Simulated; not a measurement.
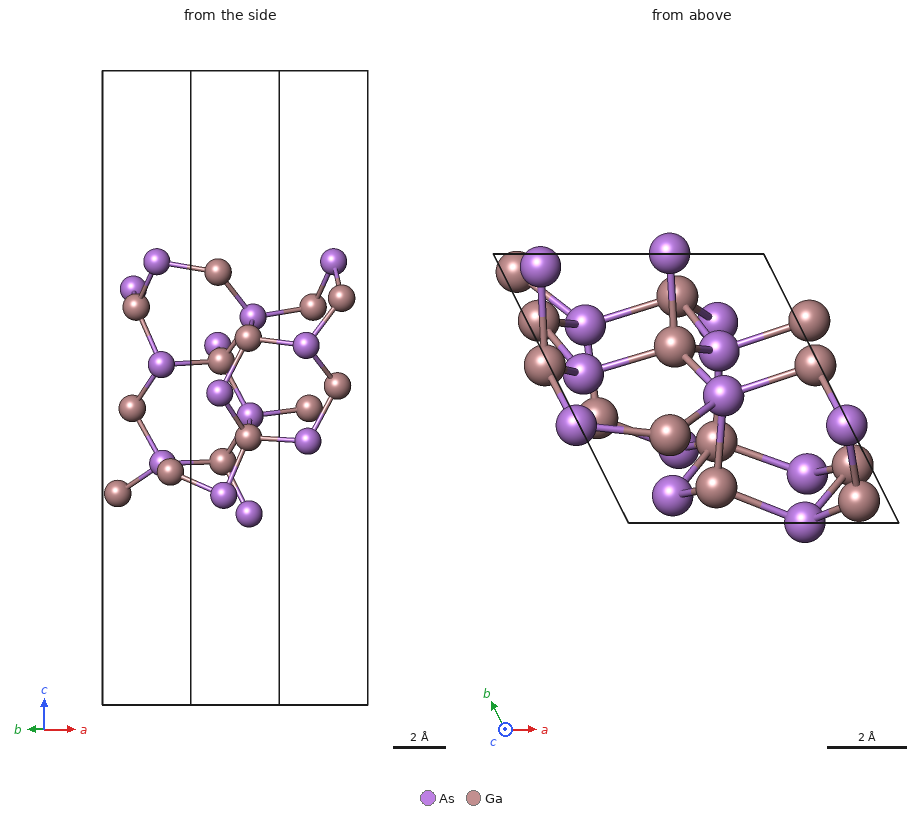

A ball-and-stick picture of a periodic slab, seen from the side and from above. The surface normal points up in side views; the box is the simulation cell.

The cell holds 11 Ga, 11 As. The slab was cut from bulk GaAs (P6_3mc).

> What is its extent along the surface normal?

About 10 Å from the lowest to the highest atom, with about 15 Å of vacuum to the next image.

> Give the Miller indices of the face.

(1 1 1).

Setup: unnamed code, DFT PBEsol, scalar-relativistic, plane waves, PAW; 420 eV cutoff, a 6×5×1 sampling of the Brillouin zone, Gaussian smearing of 0.05 eV, no spin polarisation.

> Where do the band edges lie below the vacuum level at the top face?

The valence edge lies 4.10 eV below it (ionisation potential) and the conduction edge 3.99 eV (electron affinity). These are Kohn-Sham band edges, only estimates of the true removal and addition energies, and on cut faces they can belong to dangling-bond states in place of the bulk bands.

The initial geometry was a structure listed in the Materials Project, from which, or from its relaxed cell, a slab was cut. The atoms were relaxed in a fixed cell with DFT PBEsol, scalar-relativistic, plane waves, PAW.

Run time: the PBEsol relaxation behind this (22 atoms in its input) took 83 min (wall time) on 2 threads of Intel Xeon at 2.7 GHz, with a peak memory of 4 GiB. Command: `dft run input.yaml --threads 2 --pin off --max-ram 5120MiB --backend cpu --events-out ev --progress --plain --runs-dir out`. The host was shared, so the time is rough. The program was a development build.
